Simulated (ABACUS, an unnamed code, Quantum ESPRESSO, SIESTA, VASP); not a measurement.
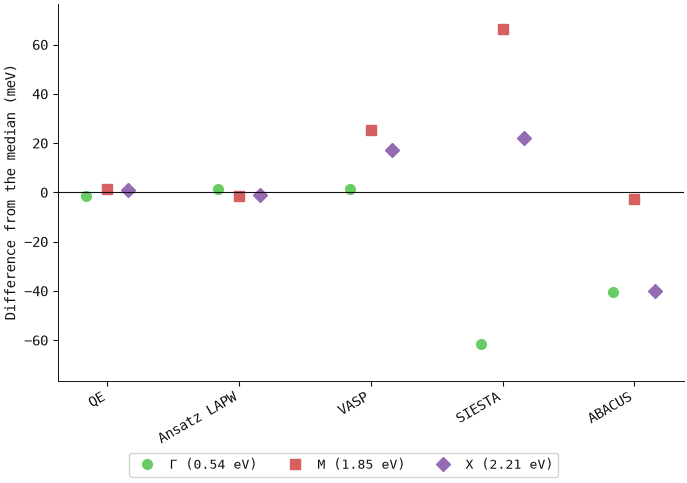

Lowest conduction level at each named k point, counted from the valence-band top at Γ, for Cu2O, space group P1 (No. 1), 6 atoms in the cell, atoms moved at random, drawn with an rms of 0.05 Å; a = 4.26 Å, b = 4.26 Å, c = 4.26 Å, α = 90.00°, β = 90.00°, γ = 90.00°. Five programs ran PBE (no spin polarisation, no spin-orbit coupling) on the same cell and 6×6×6 k mesh. The plot shows each result less the median of the plane-wave and all-electron runs, which the legend gives. In reduced coordinates of the cell that was run, M is (0.5, 0.5, 0) and X is (0, 0.5, 0). The cell is at 4 GPa in VASP.

How well do the programs agree?

Answer. The plane-wave and all-electron programs (VASP, unnamed-code LAPW, ABACUS and Quantum ESPRESSO) agree within 58 meV at these points; their potentials differ as well, also in the shells treated as valence. SIESTA departs by up to +66 meV (at M).

```
         program          kind  valence electrons  Γ (eV)  M (eV)  X (eV)
Quantum ESPRESSO   plane waves                 56   0.534   1.851   2.213
    unnamed LAPW  all-electron                  –   0.537   1.848   2.211
            VASP   plane waves                 56   0.537   1.875   2.229
          SIESTA   local basis                 88   0.474   1.916   2.234
          ABACUS   plane waves                 88   0.495   1.847   2.172
```

Settings. SSSP 1.3 efficiency PBE, 748 eV cutoff, Fermi-Dirac smearing of 0.05 eV (Quantum ESPRESSO 7.5). all-electron LAPW, Fermi-Dirac smearing of 0.05 eV (unnamed code). VASP PAW PBE potentials, release 64 (Cu, O), 520 eV cutoff, Fermi-Dirac smearing of 0.05 eV (VASP 6.6.1). PseudoDojo 0.4 standard (PBE files), Fermi-Dirac smearing of 0.05 eV (SIESTA). PseudoDojo NC SR 0.4.1 PBE standard, 1252 eV cutoff, Fermi-Dirac smearing of 0.05 eV (ABACUS).

LDA, GGA and most meta-GGA functionals understate gaps. SIESTA: the basis of atomic orbitals isn't converged, which shifts gaps and empty levels.

Time and hardware:

|  | VASP | unnamed code | ABACUS | Quantum ESPRESSO | SIESTA |
| --- | --- | --- | --- | --- | --- |
| wall time | – | 118 s | – | – | – |
| run on | 1 core | 4 threads | 4 cores (one MPI rank each) | 1 thread | 1 thread |
| processor | Intel Xeon Platinum 8559C (Emerald Rapids) | Intel Xeon Platinum 8488C (Sapphire Rapids) | Intel Xeon Platinum 8488C (Sapphire Rapids) | Arm Neoverse V1 | AMD EPYC 7R43 (Zen 3) |
| launch command | `mpirun -np 1 vasp_std > vasp.out` | `dft run input.yaml --threads 4 --pin off --max-ram 12288MiB --backend cpu --events-out ev --progress --plain --runs-dir out` | `OMP_NUM_THREADS=1 mpirun -np 4 abacus > log` | `OMP_NUM_THREADS=1 pw.x -in pw.in > pw.out` | `siesta Cu2O.fdf > Cu2O.out 2>&1` |

Time is that of a single run on a shared host, so it is rough. A run may also have computed things that aren't shown. The unnamed code was a development build.
